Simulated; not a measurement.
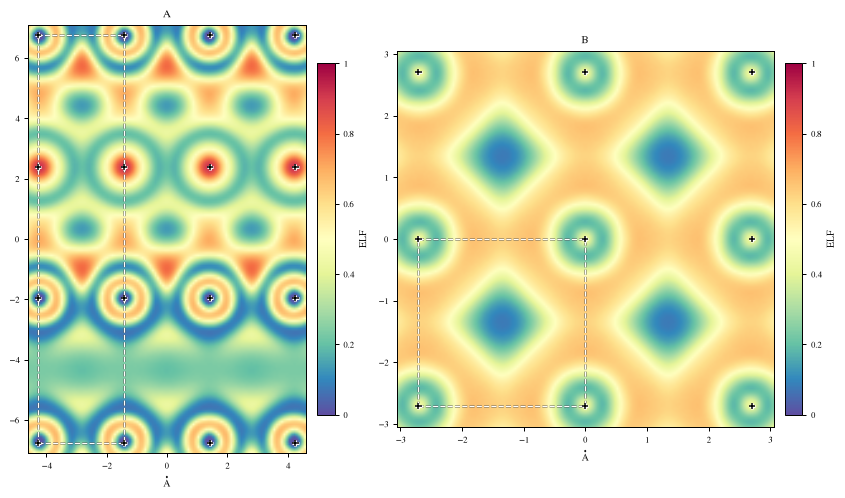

The electron localisation function of 2 systems, each on a plane through atoms (crosses mark nuclei in the plane).

All numbers below come from an electronic-structure code, DFT r2SCAN, scalar-relativistic, plane waves, PAW.

System 1: Ti₂Cd, the (100) plane of the conventional cell. Space group I4/mmm; computed without spin polarisation.

```
Ti Cd
1.0
     2.84063    0.00000    0.00000
     0.00000    2.84063    0.00000
     0.00000    0.00000   13.50847
Ti Cd
4 2
Direct
  0.00000 0.00000 0.32277
  0.50000 0.50000 0.82277
  0.50000 0.50000 0.17723
  0.00000 0.00000 0.67723
  0.00000 0.00000 0.00000
  0.50000 0.50000 0.50000
```

System 2: As, the (010) plane of the conventional cell. Space group Pm-3m; computed without spin polarisation.

```cif
data_structure
_symmetry_space_group_name_H-M 'P 1'
_symmetry_Int_Tables_number 1
_cell_length_a 2.7055
_cell_length_b 2.7055
_cell_length_c 2.7055
_cell_angle_alpha 90.000
_cell_angle_beta 90.000
_cell_angle_gamma 90.000
_cell_volume 19.80
loop_
_atom_site_label
_atom_site_type_symbol
_atom_site_fract_x
_atom_site_fract_y
_atom_site_fract_z
_atom_site_occupancy
As1 As 0.00000 0.00000 0.00000 1
```

Which map belongs to which system?

Answer. Panel A is system 1, Ti₂Cd: the plane holds Ti and Cd. Ti–Ti (2.84 Å): the ELF is about 0.20 at the midpoint: no localised pair shows between them. Panel B is system 2, As: the plane holds As. As–As (2.71 Å): the ELF peaks at about 0.65 between the atoms.

Of two timed runs behind this (r2SCAN cell relaxation), the shorter needed 3.8 s of wall time and the longer 16 min, on one thread of AMD EPYC 9R45 (Zen 5) or Arm Neoverse V1. Launch command: `dft run input.yaml --threads 1 --pin off --max-ram 2560MiB --backend cpu --events-out ev --progress --plain --runs-dir out`. The hosts were shared with other jobs. The program was a development build.
